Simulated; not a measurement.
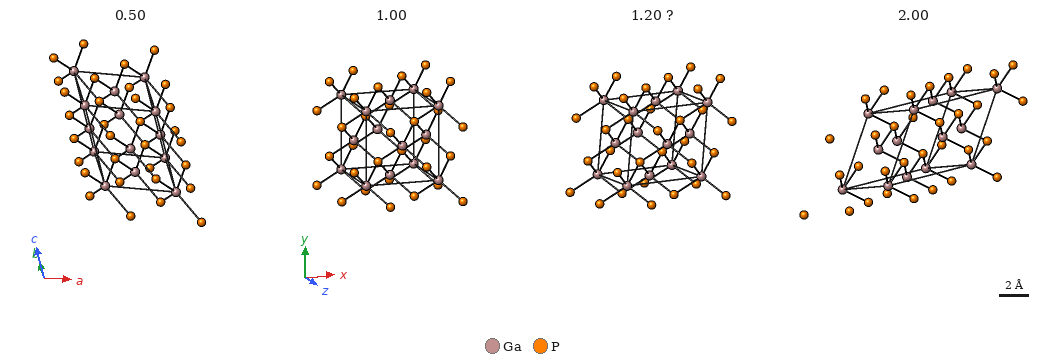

A scan of crystalline GaP (F-43m): the ratio of the cell's length along [111] to its lengths across, counted as 1 for the reference, is changed at fixed volume (a trigonal path), with the atoms kept at their fractional coordinates. x, y and z are the Cartesian axes of the input. The picture is a ball-and-stick view of the conventional cell (4 times the calculation's cell), seen slightly off an axis. Lengths and directions refer to the drawn axes.

These are results of an electronic-structure code, DFT PBE, scalar-relativistic, plane waves, PAW, not measurements. Set-up: plane-wave cutoff 420 eV; k-point mesh 10 × 10 × 10; occupations gaussian; smearing width 0.05 eV; no spin polarisation. Energies (free energies at the smearing named) are counted from the cell as listed in its source, which wasn't relaxed.

| axial ratio over its reference value | ΔE (meV/atom) |
| --- | --- |
| 0.50 | 6394 |
| 0.60 | 3048 |
| 0.71 | 1211 |
| 0.85 | 235 |
| 0.93 | 43 |
| 1.00 | 0 |
| 1.08 | 43 |
| 1.20 | ? |
| 1.41 | 660 |
| 1.70 | 1206 |
| 2.00 | 1560 |

### One row is withheld. What is its energy?

A straight line between the two neighbours gives 267 meV/atom. A cubic through the four nearest rows (1.00, 1.08, 1.41, 1.70) gives, with Lagrange weights, (−0.5488)(0) + (1.2830)(43) + (0.3058)(660) + (−0.0400)(1206) = 209 meV/atom. The calculation gives 220 meV/atom, so the cubic is 11 meV/atom too low and the straight line 47 meV/atom too high, as the curve bends upwards here.

The whole profile:

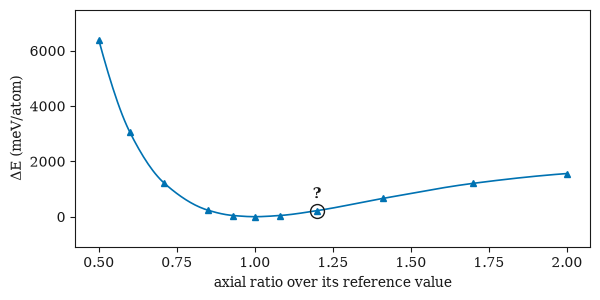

Time and hardware: 11 of the runs behind this (PBE single point; inputs of 2 atoms) took 5 to 8.7 s of wall time each (median 5.7 s), on one thread of Intel Xeon at 2.7 GHz. Launch command: `dft run input.yaml --threads 1 --pin off --max-ram 2560MiB --backend cpu --events-out ev --progress --plain --runs-dir out`. The hosts were shared with other jobs. The program was a development build.
